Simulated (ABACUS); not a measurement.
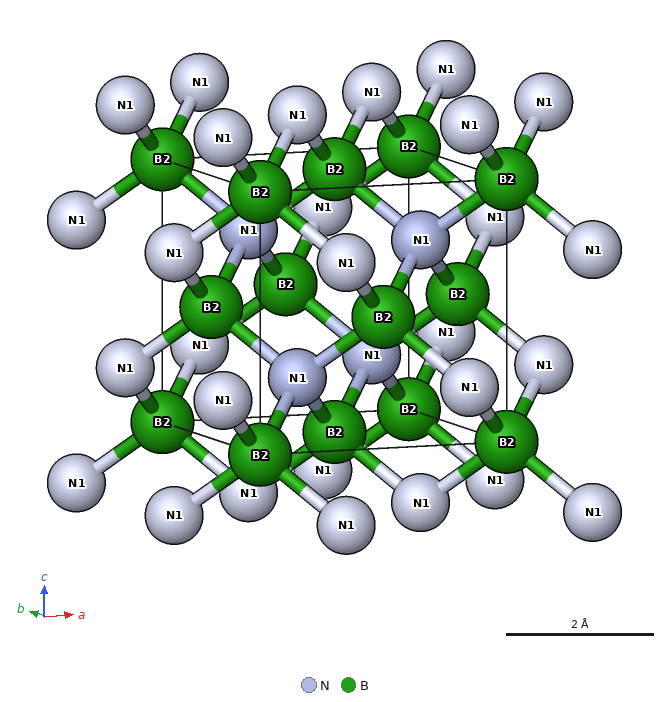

The structure as given in the input (ball-and-stick view of the cell 4 times as large as that of the calculation, set on its symmetry axes, seen slightly off an axis; neighbours outside the cell are drawn fainter; atoms are numbered from 1 in the order of the input). Near neighbours in the crystal (not all of them lie inside the picture): N has 4 B at 1.57 Å; B has 4 N at 1.57 Å.

# BN: band-structure run

System: BN (F-43m, 2 atoms in the cell).
Method: Kohn-Sham DFT of a periodic cell, r2SCAN, SG15 ONCV 1.2 PBE, no spin polarisation (ABACUS 3.10.1).

The structure derives from a Materials Project entry. It belongs to a series of runs on one base structure; here: bands on the converged density.

Output
```
ABACUS v3.10.1

               Atomic-orbital Based Ab-initio Computation at UStc

 ------------------------------------------------------------------------------------

 READING GENERAL INFORMATION
                           global_out_dir = OUT.BN/
                           global_in_card = INPUT
                               pseudo_dir = ./
                              orbital_dir = ./
                                    DSIZE = 4
                                    GSIZE = 1

 READING UNITCELL INFORMATION
                                    ntype = 2
                  lattice constant (Bohr) = 1.88973
              lattice constant (Angstrom) = 1

 READING ATOM TYPE 1
                               atom label = N
                      L=0, number of zeta = 2
                      L=1, number of zeta = 2
                      L=2, number of zeta = 1
             number of atom for this type = 1

 READING ATOM TYPE 2
                               atom label = B
                      L=0, number of zeta = 2
                      L=1, number of zeta = 2
                      L=2, number of zeta = 1
             number of atom for this type = 1

                        TOTAL ATOM NUMBER = 2
DIRECT COORDINATES
    atom                   x                   y                   z     mag                  vx                  vy                  vz
taud_N1            0.7500000000        0.7500000000        0.7500000000  0.0000        0.0000000000        0.0000000000        0.0000000000
taud_B1            0.0000000000        0.0000000000        0.0000000000  0.0000        0.0000000000        0.0000000000        0.0000000000

                          Volume (Bohr^3) = 80.4305
                             Volume (A^3) = 11.9186

 Lattice vectors: (Cartesian coordinate: in unit of a_0)
               -1.813                  +0              +1.813
                   +0              +1.813              +1.813
               -1.813              +1.813                  +0
 Reciprocal vectors: (Cartesian coordinate: in unit of 2 pi/a_0)
            -0.275786           -0.275786           +0.275786
            +0.275786           +0.275786           +0.275786
            -0.275786           +0.275786           -0.275786
 The esolver type has been set to : ksdft_lcao

                PAO radial cut off (Bohr) = 10

 Read in pseudopotential file is N_ONCV_PBE-1.2.upf
                     pseudopotential type = NC
          exchange-correlation functional = PBE
                 nonlocal core correction = 0
                        valence electrons = 5
                                     lmax = 1
                           number of zeta = 0
                     number of projectors = 4
                           L of projector = 0
                           L of projector = 0
                           L of projector = 1
                           L of projector = 1
 XC functional updated to : MGGA_X_R2SCAN+MGGA_C_R2SCAN
          exchange-correlation functional = MGGA_X_R2SCAN+MGGA_C_R2SCAN
                PAO radial cut off (Bohr) = 10

 Read in pseudopotential file is B_ONCV_PBE-1.2.upf
                     pseudopotential type = NC
          exchange-correlation functional = PBE
                 nonlocal core correction = 0
                        valence electrons = 3
                                     lmax = 1
                           number of zeta = 0
                     number of projectors = 4
                           L of projector = 0
                           L of projector = 0
                           L of projector = 1
                           L of projector = 1
 XC functional updated to : MGGA_X_R2SCAN+MGGA_C_R2SCAN
          exchange-correlation functional = MGGA_X_R2SCAN+MGGA_C_R2SCAN
     initial pseudo atomic orbital number = 0

 SETUP THE ELECTRONS NUMBER
             electron number of element N = 5
       total electron number of element N = 5
             electron number of element B = 3
       total electron number of element B = 3
            AUTOSET number of electrons:  = 8
                           occupied bands = 4
                                   NLOCAL = 26
                                   NBANDS = 14
                                   NBANDS = 14
                                   NLOCAL = 26

 SETUP THE PLANE WAVE BASIS
 energy cutoff for charge/potential (unit:Ry) = 400
            fft grid for charge/potential = [ 32, 32, 32 ]
                        fft grid division = [ 4, 4, 4 ]
        big fft grid for charge/potential = [ 8, 8, 8 ]
                                     nbxx = 128
                                     nrxx = 8192

 SETUP PLANE WAVES FOR CHARGE/POTENTIAL
                    number of plane waves = 10969
                         number of sticks = 649

 PARALLEL PW FOR CHARGE/POTENTIAL
     PROC   COLUMNS(POT)             PW
        1            163           2745
        2            162           2741
        3            162           2742
        4            162           2741
 --------------- sum -------------------
        4            649          10969
                            number of |g| = 158
                                  max |g| = 36.1275
                                  min |g| = 0.228173

----------- Double Check Mixing Parameters Begin ------------
mixing_type: broyden
mixing_beta: 0.7
mixing_gg0: 1
mixing_gg0_min: 0.1
mixing_ndim: 8
----------- Double Check Mixing Parameters End ------------

 SETUP K-POINTS
                                    nspin = 1
                                   nkstot = 102
K-POINTS DIRECT COORDINATES
 KPOINTS    DIRECT_X    DIRECT_Y    DIRECT_Z  WEIGHT
       1  0.00000000  0.00000000  0.00000000  1.0000
       2  0.05000000  0.00000000  0.05000000  1.0000
       3  0.10000000  0.00000000  0.10000000  1.0000
       4  0.15000000  0.00000000  0.15000000  1.0000
       5  0.20000000  0.00000000  0.20000000  1.0000
       6  0.25000000  0.00000000  0.25000000  1.0000
       7  0.30000000  0.00000000  0.30000000  1.0000
       8  0.35000000  0.00000000  0.35000000  1.0000
       9  0.40000000  0.00000000  0.40000000  1.0000
      10  0.45000000  0.00000000  0.45000000  1.0000
      11  0.50000000  0.00000000  0.50000000  1.0000
      12  0.50000000  0.02500000  0.52500000  1.0000
      13  0.50000000  0.05000000  0.55000000  1.0000
      14  0.50000000  0.07500000  0.57500000  1.0000
      15  0.50000000  0.10000000  0.60000000  1.0000
      16  0.50000000  0.12500000  0.62500000  1.0000
      17  0.50000000  0.15000000  0.65000000  1.0000
      18  0.50000000  0.17500000  0.67500000  1.0000
      19  0.50000000  0.20000000  0.70000000  1.0000
      20  0.50000000  0.22500000  0.72500000  1.0000
      21  0.50000000  0.25000000  0.75000000  1.0000
      22  0.48750000  0.26250000  0.75000000  1.0000
      23  0.47500000  0.27500000  0.75000000  1.0000
      24  0.46250000  0.28750000  0.75000000  1.0000
      25  0.45000000  0.30000000  0.75000000  1.0000
      26  0.43750000  0.31250000  0.75000000  1.0000
      27  0.42500000  0.32500000  0.75000000  1.0000
      28  0.41250000  0.33750000  0.75000000  1.0000
      29  0.40000000  0.35000000  0.75000000  1.0000
      30  0.38750000  0.36250000  0.75000000  1.0000
[... 72 further k points ...]

           k-point number in this process = 102
       minimum distributed K point number = 102

[... K-POINTS CARTESIAN COORDINATES: 102 rows ...]

[... K-POINTS DIRECT COORDINATES: 102 rows ...]

 SETUP PLANE WAVES FOR WAVE FUNCTIONS
     energy cutoff for wavefunc (unit:Ry) = 100
              fft grid for wave functions = [ 32, 32, 32 ]
                    number of plane waves = 1837
                         number of sticks = 199

 PARALLEL PW FOR WAVE FUNCTIONS
     PROC   COLUMNS(POT)             PW
        1             50            460
        2             50            460
        3             49            457
        4             50            460
 --------------- sum -------------------
        4            199           1837

 SET NONLOCAL PSEUDOPOTENTIAL PROJECTORS
 SET NONLOCAL PSEUDOPOTENTIAL PROJECTORS
 max number of nonlocal projetors among all species is 4

 -------------------------------------------
 NONSELF-CONSISTENT
 -------------------------------------------

 SETUP SEARCHING RADIUS FOR PROGRAM TO SEARCH ADJACENT ATOMS
                  longest orb rcut (Bohr) = 7
   longest nonlocal projector rcut (Bohr) = 1.94
                     search radius (Bohr) = 17.9
              searching radius is (Bohr)) = 17.9
         searching radius unit is (Bohr)) = 1.89
                         PeriodicBoundary = 1
                        Radius(unit:lat0) = 9.46
                                   glayer = [ 6, 6, 6 ]
                             glayer_minus = [ 5, 5, 5 ]

Find the coordinate range of the input atom(unit:lat0).
                                  min_tau = [ -20.8, -18.1, -18.1 ]
                                  max_tau = [ 18.1, 20.8, 20.8 ]
                                BoxNumber = [ 11, 11, 11 ]

 SETUP EXTENDED REAL SPACE GRID FOR GRID INTEGRATION
                          real space grid = [ 32, 32, 32 ]
                 big cell numbers in grid = [ 8, 8, 8 ]
             meshcell numbers in big cell = [ 4, 4, 4 ]
                        extended fft grid = [ 15, 15, 15 ]
                dimension of extened grid = [ 39, 39, 39 ]
                            UnitCellTotal = 125
              Atom number in sub-FFT-grid = 2
    Local orbitals number in sub-FFT-grid = 26
                                ParaV.nnr = 33597
                                 init_chg = file
 try to read charge from file
 Read in the charge density: OUT.BN//BN-CHARGE-DENSITY.restart
 try to read kinetic energy density from file
 Read in the kinetic energy density: OUT.BN//BN-TAU-DENSITY.restart

 LCAO ALGORITHM --------------- ION=   1  ELEC=   1--------------------------------
[... levels at 102 k points of this process ...]

 Density error is 0.00000000000
----------------------------------------------------------
     Energy           Rydberg                 eV
----------------------------------------------------------
 E_KohnSham     -25.7601454524       -350.4847594618
 E_KS(sigma->0) -25.7601454524       -350.4847594618
 E_Harris       -25.7601454524       -350.4847594618
 E_band         1.4417569529         19.6161096904
 E_one_elec     4.3172540316         58.7392545432
 E_Hartree      3.6029443507         49.0205727468
 E_xc           -7.4194810328        -100.9472182493
 E_Ewald        -26.2608628019       -357.2973685026
 E_entropy(-TS) -0.0000000000        -0.0000000000
 E_descf        0.0000000000         0.0000000000
 E_exx          0.0000000000         0.0000000000
 E_Fermi        0.8941920139         12.1661064953
----------------------------------------------------------

 charge density convergence is achieved
 final etot is -350.48475946 eV
 EFERMI = 12.166106495 eV

 STATE ENERGY(eV) AND OCCUPATIONS    NSPIN == 1
 1/102 kpoint (Cartesian) = 0.0000 0.0000 0.0000 (339 pws)
       1       -10.4428      0.0196078
       2        10.8396      0.0196078
       3        10.8396      0.0196078
       4        10.8396      0.0196078
       5        20.2524    1.13720e-72
       6        20.2524    1.13720e-72
       7        20.2524    1.13720e-72
       8        22.0174    5.30979e-88
       9        39.8743        0.00000
      10        39.8743        0.00000
      11        40.9938        0.00000
      12        42.2461        0.00000
      13        42.2461        0.00000
      14        42.2461        0.00000

 2/102 kpoint (Cartesian) = -0.027579 0.0000 0.0000 (342 pws)
       1       -10.4047      0.0196078
       2        10.6133      0.0196078
       3        10.6224      0.0196078
       4        10.6224      0.0196078
       5        20.1192    1.63214e-71
       6        20.5453    3.25062e-75
       7        20.5453    3.25062e-75
       8        22.2797        0.00000
       9        37.5619        0.00000
      10        39.4964        0.00000
      11        39.9947        0.00000
      12        42.5338        0.00000
      13        42.5338        0.00000
      14        45.3088        0.00000

 3/102 kpoint (Cartesian) = -0.055157 0.0000 0.0000 (343 pws)
       1       -10.1778      0.0196078
       2        9.94784      0.0196078
       3        10.0540      0.0196078
       4        10.0540      0.0196078
       5        19.7918    1.13836e-68
       6        21.3388    4.16368e-82
       7        21.3388    4.16368e-82
       8        22.8818        0.00000
       9        34.7504        0.00000
      10        39.1846        0.00000
      11        40.3566        0.00000
      12        43.4178        0.00000
      13        43.4178        0.00000
      14        48.3418        0.00000

 4/102 kpoint (Cartesian) = -0.082736 0.0000 0.0000 (345 pws)
       1       -9.77535      0.0196078
       2        8.98027      0.0196078
       3        9.29838      0.0196078
       4        9.29838      0.0196078
       5        19.3436    8.91021e-65
       6        22.4636        0.00000
       7        22.4636        0.00000
       8        23.4640        0.00000
       9        32.3132        0.00000
      10        39.4137        0.00000
      11        40.9623        0.00000
      12        44.9432        0.00000
      13        44.9432        0.00000
      14        51.1163        0.00000

 5/102 kpoint (Cartesian) = -0.11031 0.0000 0.0000 (341 pws)
       1       -9.21483      0.0196078
       2        7.83056      0.0196078
       3        8.49025      0.0196078
       4        8.49025      0.0196078
       5        18.8000    4.69428e-60
       6        23.5989        0.00000
       7        23.7738        0.00000
       8        23.7738        0.00000
       9        30.8440        0.00000
      10        39.7509        0.00000
      11        41.8161        0.00000
      12        47.0976        0.00000
      13        47.0976        0.00000
      14        53.6711        0.00000

 6/102 kpoint (Cartesian) = -0.13789 0.0000 0.0000 (343 pws)
       1       -8.51028      0.0196078
       2        6.57619      0.0196078
       3        7.71560      0.0196078
       4        7.71560      0.0196078
       5        18.1786    1.17098e-54
       6        23.0741        0.00000
       7        25.1638        0.00000
       8        25.1638        0.00000
       9        30.5797        0.00000
      10        40.0331        0.00000
      11        42.9252        0.00000
      12        49.6738        0.00000
      13        49.6738        0.00000
      14        56.1188        0.00000

[... levels at 96 further k points ...]

 --------------------------------------------
 !FINAL_ETOT_IS -350.4847594618089 eV
 --------------------------------------------

 Output bands in file: OUT.BN/BANDS_1.dat
```

Standard output
```
ABACUS v3.10.1

               Atomic-orbital Based Ab-initio Computation at UStc

 dft_functional readin is: MGGA_X_R2SCAN+MGGA_C_R2SCAN
 dft_functional in pseudopot file is: PBE
 Please make sure this is what you need
 dft_functional readin is: MGGA_X_R2SCAN+MGGA_C_R2SCAN
 dft_functional in pseudopot file is: PBE
 Please make sure this is what you need
 UNIFORM GRID DIM        : 32 * 32 * 32
 UNIFORM GRID DIM(BIG)   : 8 * 8 * 8
func,idMGGA_X_R2SCAN 497
func,idMGGA_C_R2SCAN 498
 ---------------------------------------------------------
 ---------------------------------------------------------
 SPIN    KPOINTS         PROCESSORS  THREADS     NBASE
 1       102             4           4           26
 ---------------------------------------------------------
 Use Systematically Improvable Atomic bases
 ---------------------------------------------------------
 ELEMENT ORBITALS        NBASE       NATOM       XC
 N       2s2p1d-6au      13          1
 B       2s2p1d-7au      13          1
 ---------------------------------------------------------
 Initial plane wave basis and FFT box
 ---------------------------------------------------------
 -------------------------------------------
 NONSELF-CONSISTENT :
 -------------------------------------------
 START CHARGE      : file
 ITER       ETOT/eV          EDIFF/eV         DRHO         DKIN     TIME/s
 GE1     -3.50484759e+02   0.00000000e+00   0.0000e+00   0.0000e+00   0.73
```

The run was set up as follows.

Input file
```
INPUT_PARAMETERS
suffix              BN
calculation         nscf
basis_type          lcao
pseudo_dir          ./
orbital_dir         ./
symmetry            -1
dft_functional      MGGA_X_R2SCAN+MGGA_C_R2SCAN
ecutwfc             100.0
pseudo_rcut         10
nspin               1
nbands              14
ks_solver           genelpa
smearing_method     fd
smearing_sigma      0.00367493
scf_thr             1e-07
scf_nmax            100
mixing_type         broyden
mixing_beta         0.7
mixing_tau          1
init_chg            file
out_band            1
```

File STRU
```
ATOMIC_SPECIES
N 14.0070 N_ONCV_PBE-1.2.upf
B 10.8100 B_ONCV_PBE-1.2.upf

NUMERICAL_ORBITAL
N_confined-atom_6au_2s2p1d.orb
B_confined-atom_7au_2s2p1d.orb

LATTICE_CONSTANT
1.8897261246

LATTICE_VECTORS
-1.8130010000 0.0000000000 1.8130010000
0.0000000000 1.8130010000 1.8130010000
-1.8130010000 1.8130010000 0.0000000000

ATOMIC_POSITIONS
Direct

N
0.0
1
0.7500000000 0.7500000000 0.7500000000 1 1 1

B
0.0
1
0.0000000000 0.0000000000 0.0000000000 1 1 1
```

File KPT
```
K_POINTS
12
Line
0.00000000 0.00000000 0.00000000 10 // G
0.50000000 0.00000000 0.50000000 10 // X
0.50000000 0.25000000 0.75000000 10 // W
0.37500000 0.37500000 0.75000000 10 // K
0.00000000 0.00000000 0.00000000 10 // G
0.50000000 0.50000000 0.50000000 10 // L
0.62500000 0.25000000 0.62500000 10 // U
0.50000000 0.25000000 0.75000000 10 // W
0.50000000 0.50000000 0.50000000 10 // L
0.37500000 0.37500000 0.75000000 1 // K
0.62500000 0.25000000 0.62500000 10 // U
0.50000000 0.00000000 0.50000000 1 // X
```

Command:
```bash
OMP_NUM_THREADS=1 mpirun -np 4 abacus > log
```

Summary

- outcome: converged
- space group (tolerance 0.01 Å): F-43m (216)
- electrons treated: 8
- Fermi energy of the self-consistent step: 11.984 eV
- gap on the band path: 4.97 eV
- hardware: 4 threads of Intel Xeon (Sapphire Rapids), 16 GiB of memory available, shared host
- wall time: 1.1 s (CPU time 4 s)
- peak memory: 0.36 GiB

Notes

Points of doubt noted for this run: home made orbitals.
